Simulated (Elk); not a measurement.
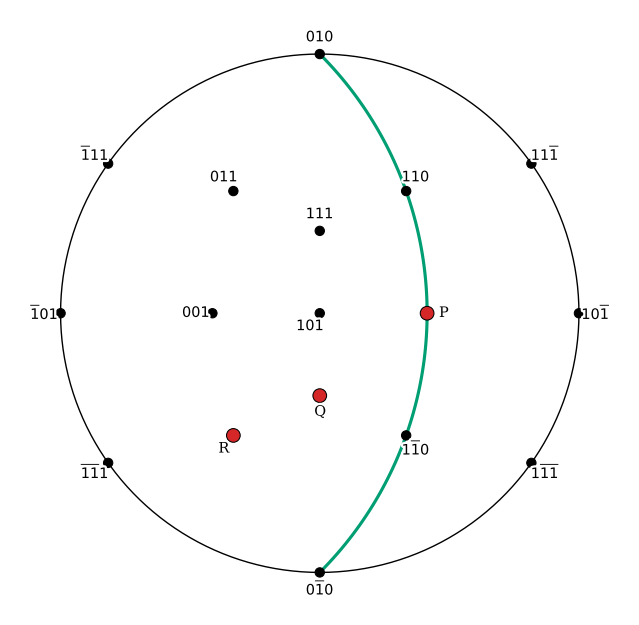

For TmAu, the input geometry of an electronic-structure calculation (not necessarily at equilibrium): stereographic projection of plane normals (upper hemisphere) centred on (1 0 1). All values are computed from the atomic coordinates in the standard setting (tolerance 0.002 Å).

a = 3.524 Å, b = 3.524 Å, c = 3.524 Å, α = 90.00°, β = 90.00°, γ = 90.00°.

Index the poles marked P, Q, R.

Answer. P is (1 0 0), 45.0° from the centre; Q is (1 −1 1), 35.3° from the centre; R is (0 −1 1), 60.0° from the centre.

Which zone does the coloured great circle trace?

Answer. The zone [0 0 1]: its poles satisfy l = 0.

What is the angle between the normals of (1 −1 −1) and (0 0 1), and what are their d_hkl = 1/|g|?

Answer. 125.3°; d = 2.034 Å and 3.524 Å.

The run behind this (2 atoms in its input) took 4.3 min of wall time on one thread (processor not recorded). Command: `OMP_NUM_THREADS=1 elk`.
